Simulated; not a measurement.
**Single-point calculation, with input and output: PbI2**

- system: PbI2 (slab, 12 atoms in the cell)
- method: DFT, PBE, dispersion d3bj, plane waves, PAW

The structure derives from an entry of the Crystallography Open Database.

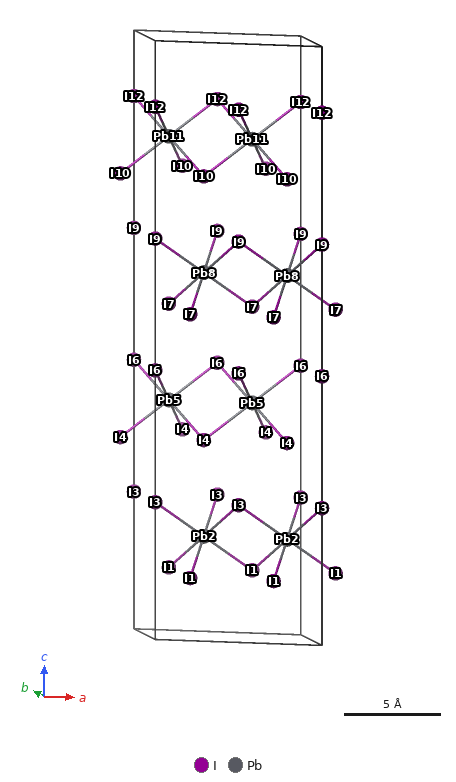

Figure 1. The structure (ball-and-stick view of the 2 × 1 repeat of the cell, with the vacuum cut short, seen slightly off an axis; bonded neighbours outside the cell are drawn too; atoms are numbered from 1 in the order of the input).

Outcome

| quantity | value |
| --- | --- |
| outcome | refused by the program |
| hardware | 4 threads of Intel Xeon @ 2.60GHz (Ice Lake), 24 GiB of memory available, shared host |

What went wrong

A setting was made wrong on purpose: an unknown element (`crystal.atoms[0].symbol`). The program refused the input: “YAML parse error: error: line 7 column 17: `Xx` is not an element symbol (H … Og, case-exact) --> <input>:7:17 | 5 | - [0.0, 0.0, 39.7594347059] 6 | atoms: 7 | - { symbol: Xx, position: [0.3333333333, 0.6666666667, 0.1886344727] } | ^ `Xx` is not an element symbol (H … Og, case-exact) 8 | - { symbol: Pb, position: …”

The input
```yaml
crystal:
  lattice:
    - [4.5572839502, 0.0, 0.0]
    - [-2.2786419751, 3.9467236732, 0.0]
    - [0.0, 0.0, 39.7594347059]
  atoms:
    - { symbol: Xx, position: [0.3333333333, 0.6666666667, 0.1886344727] }
    - { symbol: Pb, position: [0.6666666667, 0.3333333333, 0.236139128] }
    - { symbol: I, position: [0.0, 0.0, 0.2836688609] }
    - { symbol: I, position: [0.6666666667, 0.3333333333, 0.3645333615] }
    - { symbol: Pb, position: [0.3333333333, 0.6666666667, 0.4120380168] }
    - { symbol: I, position: [0.0, 0.0, 0.4595677497] }
    - { symbol: I, position: [0.3333333333, 0.6666666667, 0.5404322503] }
    - { symbol: Pb, position: [0.6666666667, 0.3333333333, 0.5879369056] }
    - { symbol: I, position: [0.0, 0.0, 0.6354666385] }
    - { symbol: I, position: [0.6666666667, 0.3333333333, 0.7163311391] }
    - { symbol: Pb, position: [0.3333333333, 0.6666666667, 0.7638357944] }
    - { symbol: I, position: [0.0, 0.0, 0.8113655273] }
basis:
  ecutwfc: 420
kpoints:
  mp_grid: { grid: [6, 6, 1] }
hamiltonian:
  xc: pbe
  dispersion: d3bj
scf:
  occupations: { method: gaussian, width: 0.05 }
  max_iter: 50
output:
  forces: true
  eigenvalues: true
efield:
  axis: 3
  dipole_correction: true
  ramp_width: 0.04
```

Launched with:
```bash
dft run input.yaml --threads 4 --pin off --max-ram 10240MiB --backend cpu --events-out ev --progress --plain --runs-dir out
```

Log
```
Error: YAML parse error: error: line 7 column 17: `Xx` is not an element symbol (H … Og, case-exact)
 --> <input>:7:17
  |
5 |     - [0.0, 0.0, 39.7594347059]
6 |   atoms:
7 |     - { symbol: Xx, position: [0.3333333333, 0.6666666667, 0.1886344727] }
  |                 ^ `Xx` is not an element symbol (H … Og, case-exact)
8 |     - { symbol: Pb, position: [0.6666666667, 0.3333333333, 0.236139128] }
9 |     - { symbol: I, position: [0.0, 0.0, 0.2836688609] }
  |
```

Timing: the run behind this (12 atoms in its input) lasted 0.02 s of wall time on 4 threads of Intel Xeon at 2.6 GHz (Ice Lake). The machine was shared, and the program was a development build.
